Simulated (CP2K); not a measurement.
**Sn: 6 runs along one coordinate**

System: Sn (I4₁/amd, 2 atoms in the cell).
Method: Kohn-Sham DFT of a periodic cell, PBE, GTH-PBE with UZH-TZVP basis, no spin polarisation (CP2K 2026.2).

The 6 runs differ only in the geometry, by an even scaling of the cell at fixed fractional positions. The structure derives from a Materials Project entry.

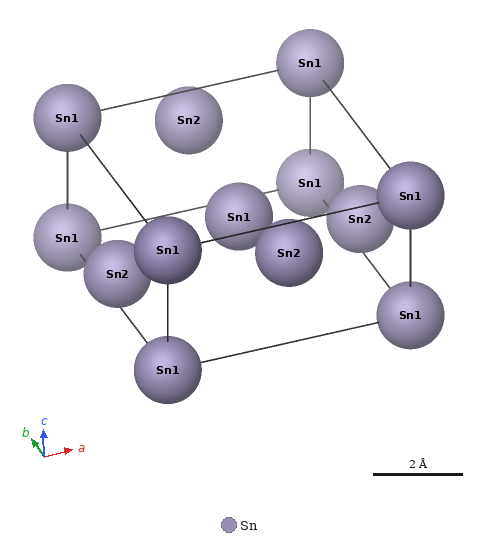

Figure 1. The structure of run 4 (spheres-only view of the cell 2 times as large as that of the calculation, set on its symmetry axes, seen at an oblique angle; atoms are numbered from 1 in the order of the input). An atom can appear more than once, as a periodic image.

## Input of run 4
```
&GLOBAL
  PROJECT sn_eos
  RUN_TYPE ENERGY_FORCE
  PRINT_LEVEL LOW
&END GLOBAL
&FORCE_EVAL
  METHOD QS
  STRESS_TENSOR ANALYTICAL
  &DFT
    BASIS_SET_FILE_NAME BASIS_MOLOPT_UZH
    POTENTIAL_FILE_NAME POTENTIAL_UZH
    WFN_RESTART_FILE_NAME previous-RESTART.kp
    &MGRID
      CUTOFF 600
      REL_CUTOFF 60
      NGRIDS 4
    &END MGRID
    &QS
      METHOD GPW
      EPS_DEFAULT 1.0E-10
    &END QS
    &KPOINTS
      SCHEME MONKHORST-PACK 9 9 9
      GAMMA_CENTERED T
      SYMMETRY T
      SYMMETRY_BACKEND SPGLIB
    &END KPOINTS
    &SCF
      SCF_GUESS RESTART
      EPS_SCF 1.0E-6
      MAX_SCF 100
      ADDED_MOS 10
      CHOLESKY OFF
      EPS_EIGVAL 1.0E-7
      &DIAGONALIZATION ON
        ALGORITHM STANDARD
      &END DIAGONALIZATION
      &MIXING ON
        METHOD BROYDEN_MIXING
        ALPHA 0.4
        BETA 1.5
        NBUFFER 8
      &END MIXING
      &SMEAR ON
        METHOD FERMI_DIRAC
        ELECTRONIC_TEMPERATURE 580.23
      &END SMEAR
    &END SCF
    &XC
      &XC_FUNCTIONAL PBE
      &END XC_FUNCTIONAL
    &END XC
    &PRINT
      &KPOINTS ON
      &END KPOINTS
      &MULLIKEN ON
      &END MULLIKEN
      &MO ON
        ENERGIES T
        OCCUPATION_NUMBERS T
        &EACH
          QS_SCF 0
        &END EACH
        ADD_LAST NUMERIC
      &END MO
    &END PRINT
  &END DFT
  &SUBSYS
    &CELL
      A 4.4844582622 0.0000000000 0.0000000000
      B -3.3285738372 3.0051559220 0.0000000000
      C -0.5779422125 -1.5025779610 4.1855236442
      PERIODIC XYZ
    &END CELL
    &COORD
      SCALED
      Sn  0.0000000000 0.0000000000 0.0000000000
      Sn  0.7500000000 0.2500000000 0.5000000000
    &END COORD
    &KIND Sn
      BASIS_SET TZVP-MOLOPT-PBE-GTH-q4
      POTENTIAL GTH-PBE-q4
    &END KIND
    &PRINT
      &ATOMIC_COORDINATES ON
      &END ATOMIC_COORDINATES
      &CELL ON
      &END CELL
    &END PRINT
  &END SUBSYS
  &PRINT
    &FORCES ON
    &END FORCES
    &STRESS_TENSOR ON
    &END STRESS_TENSOR
  &END PRINT
&END FORCE_EVAL
```

Command:
```bash
OMP_NUM_THREADS=1 cp2k.psmp -i sn_eos.inp -o sn_eos.out
```

Run 2 differs from it as follows:
```diff
-      A 4.4844582622 0.0000000000 0.0000000000
-      B -3.3285738372 3.0051559220 0.0000000000
-      C -0.5779422125 -1.5025779610 4.1855236442
+      A 4.3947449260 0.0000000000 0.0000000000
+      B -3.2619844196 2.9450366060 0.0000000000
+      C -0.5663802532 -1.4725183030 4.1017906116
```

## Results, with one run withheld

```csv
run,volume per atom (Å³),"free energy per atom, from the lowest run given (meV)",pressure (GPa)
1,25.991,54.54,6.48
2,26.544,?,?
3,27.097,19.96,3.64
4,28.203,2.98,1.36
5,28.756,0.00,0.39
6,29.309,0.20,−0.49
```

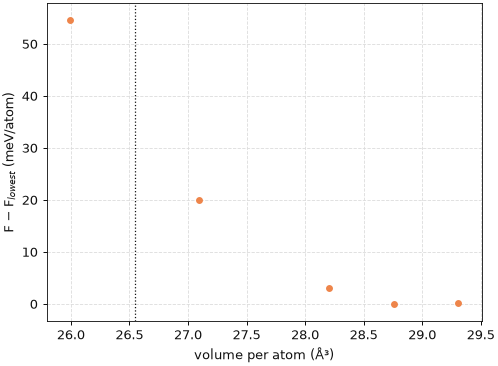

Figure 2. Free energy per atom of the runs given; the dotted line marks run 2.

Fit the runs given and predict run 2.

A cubic polynomial in V^(−2/3) (the Birch–Murnaghan form), fitted to the 5 runs given, misses them by under 0.01 meV per atom. With x = V^(−2/3) − 0.10890 Å⁻², it reads F = 7.0119 + 4979.8 x + 8.5624e+05 x² + 2.2428e+06 x³ (meV per atom). At run 2 it gives 34.81 meV per atom, and the run itself gives 34.80. The slope of the fit gives a pressure −dF/dV of 4.98 GPa there, and the run prints 4.98 GPa. The fit has its minimum at 28.993 Å³ per atom, where V d²F/dV² gives 46.1 GPa. Cell shape and fractional positions are held, so this is the stiffness under even scaling; the relaxed bulk modulus wasn't computed.

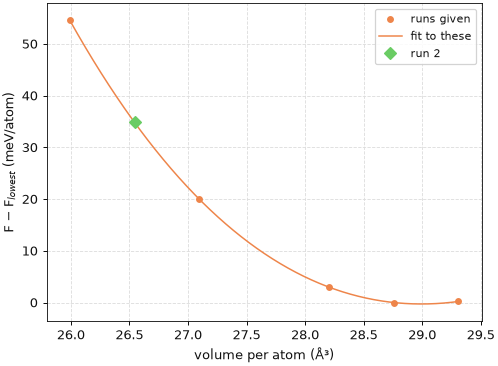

Figure 3. The fit and the withheld run.

## Some lines of the output (run 2)
```
[...]
 CELL_REF| Volume [angstrom^3]:                                        53.088183
                        Smear method:                                FERMI_DIRAC
  Step     Update method      Time    Convergence         Total energy    Change
  Fermi energy:                                                 0.19629254583097
  Total energy:                                                -6.97708915444397
  Total energy (extrapolated to T->0):                         -6.97695393627064
 MO| E(Fermi):            0.196293 a.u.          5.341392 eV
 MO| Band gap:            0.241076 a.u.          6.560021 eV
 MO| Band gap:            0.210075 a.u.          5.716421 eV
 MO| Band gap:            0.255631 a.u.          6.956064 eV
 MO| Band gap:            0.088122 a.u.          2.397934 eV
 MO| Band gap:            0.114666 a.u.          3.120219 eV
 MO| Band gap:            0.066422 a.u.          1.807442 eV
 MO| Band gap:            0.053887 a.u.          1.466333 eV
```

Cost: 6 timed runs behind this (PBE single point; inputs of 2 atoms) took 28 to 54 s of wall time each (median 37 s), on one thread of Arm Neoverse V1. The hosts were shared, so the times are rough.
